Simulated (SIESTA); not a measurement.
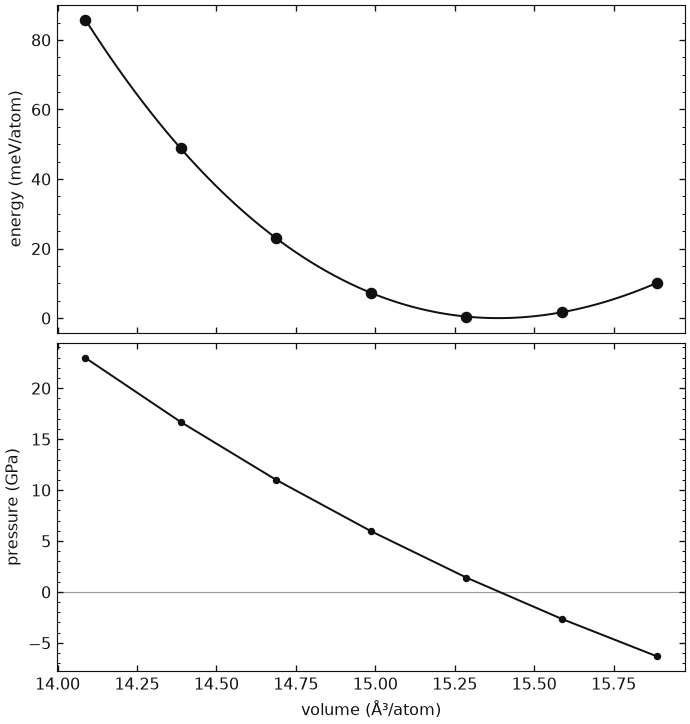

The plot gives the computed energy and pressure against volume for WO₃, space group P6/mmm (No. 191).

Starting cell:
```
W O
1.0
     7.29800    0.00000    0.00000
    -3.64900    6.32025    0.00000
     0.00000    0.00000    3.89900
W O
3 9
Cartesian
  -1.8245 3.1601 0.0000
  1.8245 3.1601 0.0000
  3.6490 0.0000 0.0000
  2.3208 1.3399 0.0000
  -1.3282 4.9804 0.0000
  3.6490 3.6405 0.0000
  1.3282 4.9804 0.0000
  4.9772 1.3399 0.0000
  0.0000 2.6798 0.0000
  -1.8245 3.1601 1.9495
  1.8245 3.1601 1.9495
  3.6490 0.0000 1.9495
```

How it was computed, with SIESTA 5.4.2: DFT in numerical atomic orbitals with pseudopotentials, no spin polarisation; energies at scaled volumes of the given cell, shape and fractions fixed, counted from the fit's minimum, third-order Birch-Murnaghan fit. Level: PBEsol.

- k mesh: 3×3×5
- occupations: Fermi–Dirac
- smearing width: 0.05 eV
- potentials: PseudoDojo 0.4 standard, converted to PSML, two zetas on semicore shells
- program settings: basis DZP, mesh cutoff 800 Ry

### Give the fitted equation-of-state parameters.

A third-order Birch–Murnaghan fit gives V0 = 15.39 Å³/atom, B0 = 213 GPa and B′ = 4.6.

### How does the pressure vary with volume?

It falls from 22.98 GPa at volume 14.09 Å³/atom to −6.32 GPa at 15.89 Å³/atom, and changes sign near 15.39 Å³/atom.

Caveats: mulliken charges of long orbitals; short basis over semicore shells; the atomic fractions, and in a volume scan the shape, are frozen while scaling, which makes layered, chain and framework solids too stiff.

Cost: the PBEsol equation of state behind this (12 atoms in its input) took 12 min on one thread of Arm Neoverse V2. The host was shared with other jobs, which can slow a run.
